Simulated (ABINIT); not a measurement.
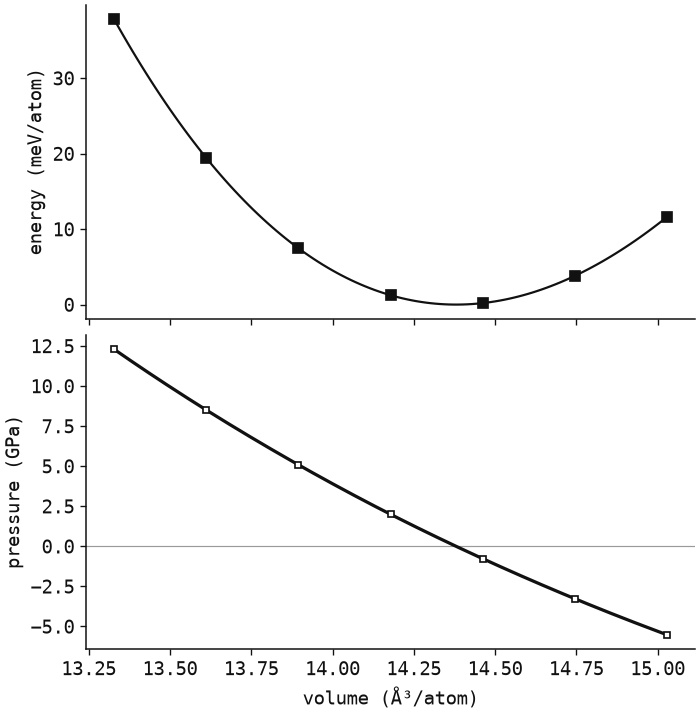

Computed with ABINIT 10.8.3: plane-wave DFT, no spin polarisation; energies at scaled volumes of the given cell, shape and fractions fixed, counted from the fit's minimum, third-order Birch-Murnaghan fit. Level: PBE.

k mesh 8×8×8; occupations Fermi–Dirac; smearing width 0.05 eV; potentials JTH PAW PBE v2.0; wave cutoff 408.2 eV; program settings ecut fine grid 816.342 eV.

Starting cell:
```xyz
6
Lattice="1.7651 -6.7593 0.0000 1.7651 6.7593 0.0000 0.0000 0.0000 3.5652" Properties=species:S:1:pos:R:3 pbc="T T T"
Ti    1.7651    5.3653    0.8913
Ti    1.7651   -5.3653    2.6739
Si    1.7651   -3.3839    0.8913
Si    1.7651    3.3839    2.6739
Si    1.7651    0.7875    0.8913
Si    1.7651   -0.7875    2.6739
```

Caption: Energy and pressure against volume for TiSi₂, space group Cmcm (No. 63).

A third-order Birch–Murnaghan fit gives V0 = 14.38 Å³/atom, B0 = 138 GPa and B′ = 4.3. The energy is 37.85 meV/atom at volume 13.33 Å³/atom and 11.62 meV/atom at 15.03 Å³/atom; the lowest computed point is at volume 14.46 Å³/atom (0.20 meV/atom), and no other minimum shows. The pressure falls from 12.30 GPa at volume 13.33 Å³/atom to −5.52 GPa at 15.03 Å³/atom, and changes sign near 14.38 Å³/atom.

Note: pressures at fixed basis lie under the slope of the energies; the atomic fractions, and in a volume scan the shape, are frozen while scaling, which makes layered, chain and framework solids too stiff.

Time and hardware: a run of the PBE equation of state behind this (6 atoms in its input) took 18 min on 4 MPI ranks of Arm Neoverse V2. Command: `mpirun --bind-to none -np 4 abinit run.abi > log 2>&1`. The host was shared with other jobs, which can slow a run.
